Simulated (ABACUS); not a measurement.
**Energy of CaGa2 along an even scaling of the cell**

System: CaGa2 (P6/mmm, 3 atoms in the cell).
Method: Kohn-Sham DFT of a periodic cell, PBE, PseudoDojo NC SR 0.4.1 PBE standard, no spin polarisation (ABACUS 3.10.1).

The 7 runs differ only in the geometry, by an even scaling of the cell at fixed fractional positions. The structure derives from a Materials Project entry.

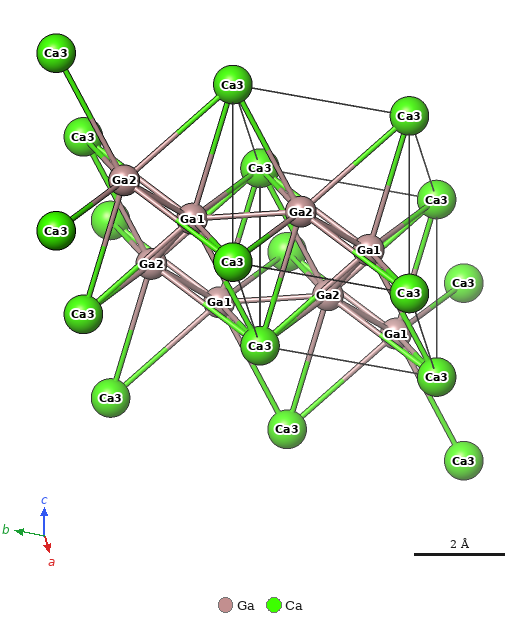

Figure 1. The structure of run 4 (ball-and-stick view of the cell of the calculation, repeated 2 × 2 × 1, seen at an oblique angle; atoms are numbered from 1 in the order of the input).

**Input of run 4**
```
INPUT_PARAMETERS
suffix              CaGa2
calculation         scf
basis_type          pw
pseudo_dir          ./
symmetry            1
dft_functional      pbe
ecutwfc             81
pseudo_rcut         10
nspin               1
nbands              22
ks_solver           dav
smearing_method     fd
smearing_sigma      0.00367493
scf_thr             1e-08
scf_nmax            100
mixing_type         broyden
mixing_beta         0.7
cal_force           1
cal_stress          1
kpar                4
```

**File STRU of run 4**
```
ATOMIC_SPECIES
Ga 69.7230 Ga.upf
Ca 40.0780 Ca.upf

LATTICE_CONSTANT
1.8897261246

LATTICE_VECTORS
4.2388581123 0.0000000000 0.0000000000
-2.1194290561 3.6709588083 0.0000000000
0.0000000000 0.0000000000 4.4164090900

ATOMIC_POSITIONS
Direct

Ga
0.0
2
0.6666666667 0.3333333333 0.5000000000 1 1 1
0.3333333333 0.6666666667 0.5000000000 1 1 1

Ca
0.0
1
0.0000000000 0.0000000000 0.0000000000 1 1 1
```

**File KPT of run 4**
```
K_POINTS
0
Gamma
7 7 6 0 0 0
```

Command:
```bash
OMP_NUM_THREADS=1 mpirun -np 4 abacus > log
```

Run 2 differs from it as follows:
```diff
-4.2388581123 0.0000000000 0.0000000000
--2.1194290561 3.6709588083 0.0000000000
-0.0000000000 0.0000000000 4.4164090900
+4.1815692232 0.0000000000 0.0000000000
+-2.0907846115 3.6213451750 0.0000000000
+0.0000000000 0.0000000000 4.3567205692
```

**Results, with one run withheld**

```tsv
run	volume per atom (Å³)	free energy per atom, from the lowest run given (meV)	pressure (GPa)
1	21.533	31.15	5.37
2	21.991	?	?
3	22.449	8.47	2.61
4	22.907	2.64	1.44
5	23.366	0.00	0.38
6	23.824	0.22	−0.57
7	24.282	3.02	−1.42
```

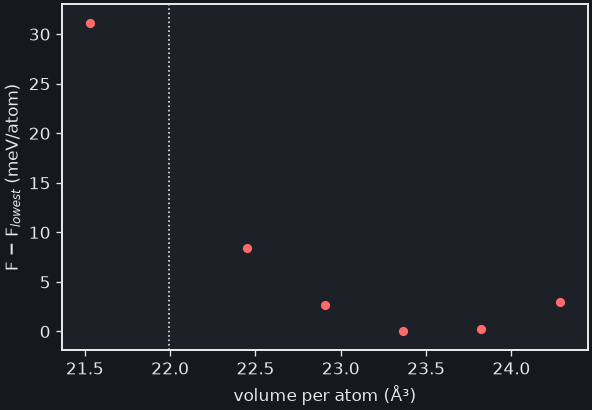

Figure 2. Free energy per atom of the runs given; the dotted line marks run 2.

Fit the runs given and predict run 2.

A cubic polynomial in V^(−2/3) (the Birch–Murnaghan form), fitted to the 6 runs given, misses them by under 0.01 meV per atom. With x = V^(−2/3) − 0.12354 Å⁻², it reads F = 1.6363 + 2038.1 x + 5.5535e+05 x² + 1.0172e+06 x³ (meV per atom). At run 2 it gives 17.84 meV per atom, and the run itself gives 17.84. The slope of the fit gives a pressure −dF/dV of 3.94 GPa there, and the run prints 3.92 GPa. The fit has its minimum at 23.555 Å³ per atom, where V d²F/dV² gives 49.2 GPa. Cell shape and fractional positions are held, so this is the stiffness under even scaling; the relaxed bulk modulus wasn't computed.

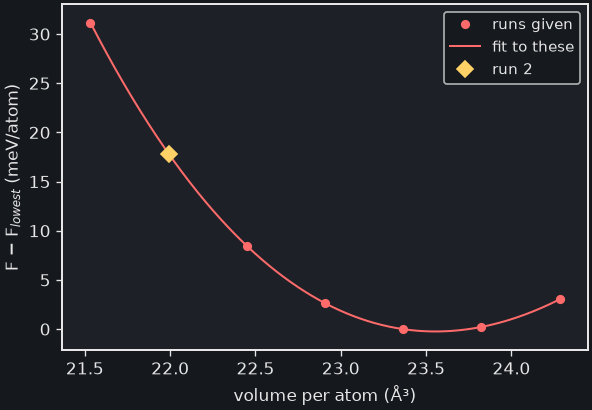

Figure 3. The fit and the withheld run.

**Some lines of the output (run 2)**
```
[...]
                          Volume (Bohr^3) = 445.211
                             Volume (A^3) = 65.9733
 E_Fermi        0.6822623852         9.2826559693
 E_Fermi        0.6825141423         9.2860813008
 E_Fermi        0.6835873079         9.3006824678
 E_Fermi        0.6836039223         9.3009085191
 E_Fermi        0.6837428797         9.3027991303
 E_Fermi        0.6837804624         9.3033104694
 E_KS(sigma->0) -383.4174830872      -5216.6624828048
 E_Fermi        0.6837856105         9.3033805132
 final etot is -5216.6699458 eV
 EFERMI = 9.3033805132 eV
 TOTAL-PRESSURE: 39.209355 KBAR
 !FINAL_ETOT_IS -5216.6699458203675022 eV
```

Timing: 7 timed runs behind this (PBE equation of state; inputs of 3 atoms) needed 13 to 15 s of wall time each (median 13 s), on 4 MPI ranks of AMD EPYC 7R43 (Zen 3). The hosts were shared, so the times are rough.
